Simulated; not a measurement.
System: CuI, space group Cmcm (No. 63).

Starting cell:
```xyz
4
Lattice="3.7332 -3.7111 0.0000 3.7332 3.7111 0.0000 0.0000 0.0000 4.3070" Properties=species:S:1:pos:R:3 pbc="T T T"
I     3.7332    2.0043    1.0767
I     3.7332   -2.0043    3.2302
Cu    3.7332   -0.5905    1.0767
Cu    3.7332    0.5905    3.2302
```

Method: plane-wave DFT, no spin polarisation; energies at scaled volumes of the given cell, shape and fractions fixed, counted from the fit's minimum, third-order Birch-Murnaghan fit. Level: PBE.

- k mesh: 5×5×6
- occupations: Fermi–Dirac
- smearing width: 0.05 eV
- potentials: built-in PAW
- wave cutoff: 420 eV
- density cutoff: 1680 eV

Describe the result: the energy and pressure against volume. The volume takes the values 28.04, 28.64, 29.24, 29.83, 30.43, 31.03, 31.62 Å³/atom.

A third-order Birch–Murnaghan fit gives V0 = 30.89 Å³/atom, B0 = 35.2 GPa and B′ = 5.1. The energy is 35.10 meV/atom at volume 28.04 Å³/atom and 1.81 meV/atom at 31.62 Å³/atom; the lowest computed point is at volume 31.03 Å³/atom (0.06 meV/atom). The pressure falls from 4.35 GPa at volume 28.04 Å³/atom to −0.77 GPa at 31.62 Å³/atom, and changes sign near 30.90 Å³/atom.

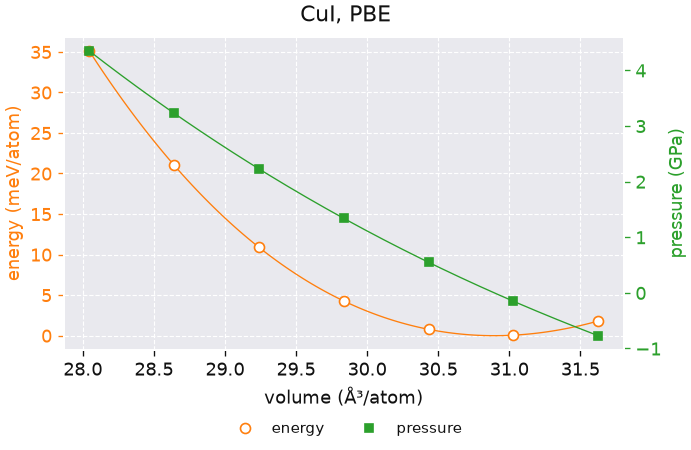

Note: the atomic fractions, and in a volume scan the shape, are frozen while scaling, which makes layered, chain and framework solids too stiff.

Run time: the PBE equation of state behind this (4 atoms in its input) needed 42 s on 2 threads of Arm Neoverse V1. The host was shared with other jobs. The program was a development build.
